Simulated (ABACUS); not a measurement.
**Electronic-structure run of Gd (part 2 of 2)**

Gd (P6₃/mmc, 2 atoms in the cell); Kohn-Sham DFT of a periodic cell, PBE, PseudoDojo NC SR 0.4.1 PBE standard, lanthanides 3+ (f in core), no spin polarisation (ABACUS 3.10.1); cutoff 1360.57 eV, 7×7×4 k-mesh, fermi-dirac of 0.05 eV. The structure derives from an entry of the Crystallography Open Database.

Geometry of the input (Å; fractional positions):
```
3.6360  0.0000  0.0000
-1.8180  3.1489  0.0000
0.0000  0.0000  5.7826
Gd 0.6667  0.3333  0.7500
Gd 0.3333  0.6667  0.2500
```

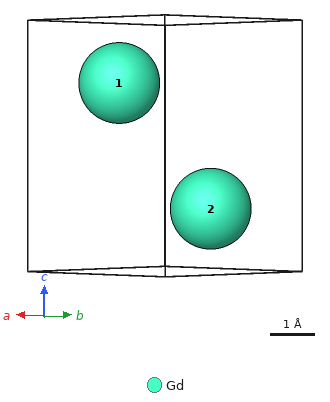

*The structure (spheres-only view of the cell of the calculation, seen at an oblique angle; atoms are numbered from 1 in the order of the input).*

Output, continued:
```
 SETUP SEARCHING RADIUS FOR PROGRAM TO SEARCH ADJACENT ATOMS
                  longest orb rcut (Bohr) = 8
   longest nonlocal projector rcut (Bohr) = 2.54
                     search radius (Bohr) = 21.1
              searching radius is (Bohr)) = 21.1
         searching radius unit is (Bohr)) = 1.89
                         PeriodicBoundary = 1
                        Radius(unit:lat0) = 11.2
                                   glayer = [ 5, 5, 3 ]
                             glayer_minus = [ 4, 4, 2 ]

Find the coordinate range of the input atom(unit:lat0).
                                  min_tau = [ -21.8, -11.5, -10.1 ]
                                  max_tau = [ 23.6, 14.7, 15.9 ]
                                BoxNumber = [ 9, 9, 5 ]

 SETUP EXTENDED REAL SPACE GRID FOR GRID INTEGRATION
                          real space grid = [ 45, 45, 72 ]
                 big cell numbers in grid = [ 9, 9, 24 ]
             meshcell numbers in big cell = [ 5, 5, 3 ]
                        extended fft grid = [ 13, 13, 18 ]
                dimension of extened grid = [ 36, 36, 61 ]
                            UnitCellTotal = 75
              Atom number in sub-FFT-grid = 2
    Local orbitals number in sub-FFT-grid = 70
                                ParaV.nnr = 56973
                                 init_chg = atomic

 LCAO ALGORITHM --------------- ION=   1  ELEC=   1--------------------------------

 Density error is 0.0218915522632
----------------------------------------------------------
     Energy           Rydberg                 eV
----------------------------------------------------------
 E_KohnSham     -166.4159177652      -2264.2047195055
 E_Harris       -166.9069377674      -2270.8853893678
 E_Fermi        0.7599937670         10.3402456760
----------------------------------------------------------

 LCAO ALGORITHM --------------- ION=   1  ELEC=   2--------------------------------

 Density error is 0.00701417386023
----------------------------------------------------------
     Energy           Rydberg                 eV
----------------------------------------------------------
 E_KohnSham     -166.4166019581      -2264.2140284287
 E_Harris       -166.4907732526      -2265.2231806616
 E_Fermi        0.7557122379         10.2819924836
----------------------------------------------------------

 LCAO ALGORITHM --------------- ION=   1  ELEC=   3--------------------------------

 Density error is 0.00160622098032
----------------------------------------------------------
     Energy           Rydberg                 eV
----------------------------------------------------------
 E_KohnSham     -166.4166245765      -2264.2143361666
 E_Harris       -166.4177843586      -2264.2301158118
 E_Fermi        0.7550171706         10.2725356075
----------------------------------------------------------

 LCAO ALGORITHM --------------- ION=   1  ELEC=   4--------------------------------

 Density error is 6.97973746582e-05
----------------------------------------------------------
     Energy           Rydberg                 eV
----------------------------------------------------------
 E_KohnSham     -166.4166247463      -2264.2143384772
 E_Harris       -166.4170282936      -2264.2198290208
 E_Fermi        0.7550239013         10.2726271834
----------------------------------------------------------

 LCAO ALGORITHM --------------- ION=   1  ELEC=   5--------------------------------

 Density error is 7.26416643847e-06
----------------------------------------------------------
     Energy           Rydberg                 eV
----------------------------------------------------------
 E_KohnSham     -166.4166247492      -2264.2143385175
 E_Harris       -166.4165489511      -2264.2133072307
 E_Fermi        0.7550168576         10.2725313488
----------------------------------------------------------

 LCAO ALGORITHM --------------- ION=   1  ELEC=   6--------------------------------

 Density error is 1.28135345067e-06
----------------------------------------------------------
     Energy           Rydberg                 eV
----------------------------------------------------------
 E_KohnSham     -166.4166247493      -2264.2143385182
 E_Harris       -166.4166281390      -2264.2143846372
 E_Fermi        0.7550180833         10.2725480259
----------------------------------------------------------

 LCAO ALGORITHM --------------- ION=   1  ELEC=   7--------------------------------

 Density error is 2.5290847606e-07
----------------------------------------------------------
     Energy           Rydberg                 eV
----------------------------------------------------------
 E_KohnSham     -166.4166247492      -2264.2143385170
 E_Harris       -166.4166212062      -2264.2142903114
 E_Fermi        0.7550180688         10.2725478291
----------------------------------------------------------

 LCAO ALGORITHM --------------- ION=   1  ELEC=   8--------------------------------

 Density error is 2.80628872192e-08
----------------------------------------------------------
     Energy           Rydberg                 eV
----------------------------------------------------------
 E_KohnSham     -166.4166247493      -2264.2143385177
 E_KS(sigma->0) -166.4152970152      -2264.1962737692
 E_Harris       -166.4166251276      -2264.2143436649
 E_band         -16.3379589076       -222.2893348332
 E_one_elec     -32.0773413636       -436.4346192364
 E_Hartree      22.0438214893        299.9215779494
 E_xc           -41.2027101711       -560.5916313695
 E_Ewald        -115.1777392357      -1567.0735363643
 E_entropy(-TS) -0.0026554681        -0.0361294969
 E_descf        0.0000000000         0.0000000000
 E_exx          0.0000000000         0.0000000000
 E_Fermi        0.7550181169         10.2725484833
----------------------------------------------------------

 charge density convergence is achieved
 final etot is -2264.2143385 eV
 EFERMI = 10.272548483 eV

 STATE ENERGY(eV) AND OCCUPATIONS    NSPIN == 1
 1/24 kpoint (Cartesian) = 0.0000 0.0000 0.0000 (1888 pws)
       1       -34.0759      0.0102041
       2       -34.0021      0.0102041
       3       -12.0915      0.0102041
       4       -11.4697      0.0102041
       5       -11.4697      0.0102041
       6       -11.3590      0.0102041
       7       -11.3590      0.0102041
       8       -11.3174      0.0102041
       9        5.50503      0.0102041
      10        8.12891      0.0102041
      11        11.7703    9.99050e-16
      12        11.9140    5.64254e-17
      13        11.9140    5.64254e-17
      14        12.1275    7.87851e-19
      15        12.5691    1.15086e-22
      16        12.5691    1.15086e-22
      17        13.1512    1.01125e-27
      18        13.1512    1.01125e-27
      19        15.2922    2.56200e-46
      20        15.2922    2.56200e-46
      21        18.2714    3.40052e-72

 2/24 kpoint (Cartesian) = -0.039290 0.022684 0.0000 (1895 pws)
       1       -34.0653      0.0612245
       2       -33.9980      0.0612245
       3       -12.0451      0.0612245
       4       -11.5695      0.0612245
       5       -11.5021      0.0612245
       6       -11.4623      0.0612245
       7       -11.3728      0.0612245
       8       -11.3387      0.0612245
       9        5.98168      0.0612245
      10        8.58136      0.0612245
      11        11.1034    3.72034e-09
      12        11.1148    2.95941e-09
      13        12.0867    1.07044e-17
      14        12.3768    3.23116e-20
      15        12.6629    1.05876e-22
      16        12.7339    2.56020e-23
      17        12.7385    2.33237e-23
      18        13.0096    1.03175e-25
      19        15.6210    2.14272e-48
      20        16.3702    6.65834e-55
      21        18.3793    2.35732e-72

 3/24 kpoint (Cartesian) = -0.078579 0.045368 0.0000 (1885 pws)
       1       -34.0400      0.0612245
       2       -33.9902      0.0612245
       3       -11.9245      0.0612245
       4       -11.7929      0.0612245
       5       -11.6798      0.0612245
       6       -11.5702      0.0612245
       7       -11.4075      0.0612245
       8       -11.4023      0.0612245
       9        7.16749      0.0612245
      10        9.20704      0.0612245
      11        9.98788      0.0610190
      12        10.5174    0.000453988
      13        11.6239    1.11905e-13
      14        12.0943    9.19384e-18
      15        12.0949    9.07419e-18
      16        13.6913    1.23662e-31
      17        13.7731    2.40491e-32
      18        14.2179    3.29504e-36
      19        16.0332    5.63215e-52
      20        17.8695    6.31286e-68
      21        18.0943    7.04860e-70

 4/24 kpoint (Cartesian) = -0.11787 0.068052 0.0000 (1887 pws)
       1       -34.0161      0.0612245
       2       -33.9874      0.0612245
       3       -11.9696      0.0612245
       4       -11.8422      0.0612245
       5       -11.7898      0.0612245
       6       -11.6217      0.0612245
       7       -11.4909      0.0612245
       8       -11.4373      0.0612245
       9        8.28651      0.0612245
      10        8.90494      0.0612245
      11        9.30901      0.0612245
      12        10.5104    0.000521410
      13        11.7039    2.26279e-14
      14        11.7880    4.20989e-15
      15        12.2430    4.69844e-19
      16        15.4225    1.13533e-46
      17        15.5111    1.93008e-47
      18        15.7190    3.01768e-49
      19        16.2079    1.71033e-53
      20        17.5950    1.52989e-65
      21        18.0182    3.22806e-69

 5/24 kpoint (Cartesian) = -0.039290 0.068052 0.0000 (1894 pws)
       1       -34.0473      0.0612245
       2       -33.9921      0.0612245
       3       -11.9612      0.0612245
       4       -11.6932      0.0612245
       5       -11.6638      0.0612245
       6       -11.5234      0.0612245
       7       -11.4226      0.0612245
       8       -11.3815      0.0612245
       9        6.83367      0.0612245
      10        9.28310      0.0612245
      11        10.2970      0.0232808
      12        10.4068     0.00390690
      13        11.6418    7.82472e-14
      14        11.8631    9.35891e-16
      15        12.5721    6.49924e-22
      16        13.1508    6.12126e-27
      17        13.3544    1.04397e-28
      18        14.0506    9.35743e-35
      19        15.7770    9.45103e-50
      20        17.8199    1.70543e-67
      21        18.0861    8.29871e-70

 6/24 kpoint (Cartesian) = -0.078579 0.090736 0.0000 (1885 pws)
       1       -34.0221       0.122449
       2       -33.9874       0.122449
       3       -11.8797       0.122449
       4       -11.8269       0.122449
       5       -11.7945       0.122449
       6       -11.6272       0.122449
       7       -11.4833       0.122449
       8       -11.4640       0.122449
       9        8.12251       0.122449
      10        9.44286       0.122449
      11        9.54462       0.122449
      12        10.2272      0.0872069
      13        11.4270    1.14906e-11
      14        11.8538    2.25437e-15
      15        12.0236    7.55259e-17
      16        14.0930    8.01113e-35
      17        14.8588    1.78898e-41
      18        15.6838    1.22126e-48
      19        15.8889    2.01912e-50
      20        17.6836    5.20005e-66
      21        18.7947    1.16343e-75

[... levels at 18 further k points ...]

 correction force for each atom along direction 1 is 1.36165e-14
 correction force for each atom along direction 2 is -4.32597e-15
 correction force for each atom along direction 3 is 4.23603e-15
------------------------------------------------------------------------------------------
 TOTAL-FORCE (eV/Angstrom)
------------------------------------------------------------------------------------------
                       Gd1         0.0000000000         0.0000000000         0.0000000000
                       Gd2         0.0000000000         0.0000000000         0.0000000000
------------------------------------------------------------------------------------------

----------------------------------------------------------------
 TOTAL-STRESS (KBAR)
----------------------------------------------------------------
        -7.9031823609         0.0000000000         0.0000000000
         0.0000000000        -7.9031823607         0.0000000000
         0.0000000000        -0.0000000000        -6.5592369063
----------------------------------------------------------------
 TOTAL-PRESSURE: -7.455201 KBAR

 --------------------------------------------
 !FINAL_ETOT_IS -2264.2143385176764241 eV
 --------------------------------------------
```

Standard output:
```
ABACUS v3.10.1

               Atomic-orbital Based Ab-initio Computation at UStc

%%%%%%%%%%%%%%%%%%%%%%%%%%%%%%%%%%%%%%%%%%%%%%%%%%%%%%%%%%%%%%%%%%%%%%%%%%%%%%%%%%%%%%%%%%%%%%%%%%%%%%%%%
 Warning: the number of valence electrons in pseudopotential > 10 for Gd: [Xe] 4f7 5d1 6s2
 Pseudopotentials with additional electrons can yield (more) accurate outcomes, but may be less efficient.
 If you're confident that your chosen pseudopotential is appropriate, you can safely ignore this warning.
%%%%%%%%%%%%%%%%%%%%%%%%%%%%%%%%%%%%%%%%%%%%%%%%%%%%%%%%%%%%%%%%%%%%%%%%%%%%%%%%%%%%%%%%%%%%%%%%%%%%%%%%%

 UNIFORM GRID DIM        : 45 * 45 * 72
 UNIFORM GRID DIM(BIG)   : 9 * 9 * 24
 ---------------------------------------------------------
 Self-consistent calculations for electrons
 ---------------------------------------------------------
 SPIN    KPOINTS         PROCESSORS  THREADS     NBASE
 1       24              4           4           70
 ---------------------------------------------------------
 Use Systematically Improvable Atomic bases
 ---------------------------------------------------------
 ELEMENT ORBITALS        NBASE       NATOM       XC
 Gd      4s3p3d1f-8au    35          2
 ---------------------------------------------------------
 Initial plane wave basis and FFT box
 ---------------------------------------------------------
 -------------------------------------------
 SELF-CONSISTENT :
 -------------------------------------------
 START CHARGE      : atomic
  ITER       ETOT/eV          EDIFF/eV         DRHO
  GE1     -2.26420472e+03   0.00000000e+00   2.1892e-02
  GE2     -2.26421403e+03  -9.30892315e-03   7.0142e-03
  GE3     -2.26421434e+03  -3.07737886e-04   1.6062e-03
  GE4     -2.26421434e+03  -2.31061783e-06   6.9797e-05
  GE5     -2.26421434e+03  -4.03514656e-08   7.2642e-06
  GE6     -2.26421434e+03  -6.98761832e-10   1.2814e-06
  GE7     -2.26421434e+03   1.18754709e-09   2.5291e-07
  GE8     -2.26421434e+03  -6.38050372e-10   2.8063e-08
----------------------------------------------------------------
 TOTAL-STRESS (KBAR)
----------------------------------------------------------------
        -7.9031823609         0.0000000000         0.0000000000
         0.0000000000        -7.9031823607         0.0000000000
         0.0000000000        -0.0000000000        -6.5592369063
----------------------------------------------------------------
 TOTAL-PRESSURE: -7.455201 KBAR
```

Hardware: 4 MPI ranks of Intel Xeon 6975P-C (Granite Rapids). The host was shared with other jobs.
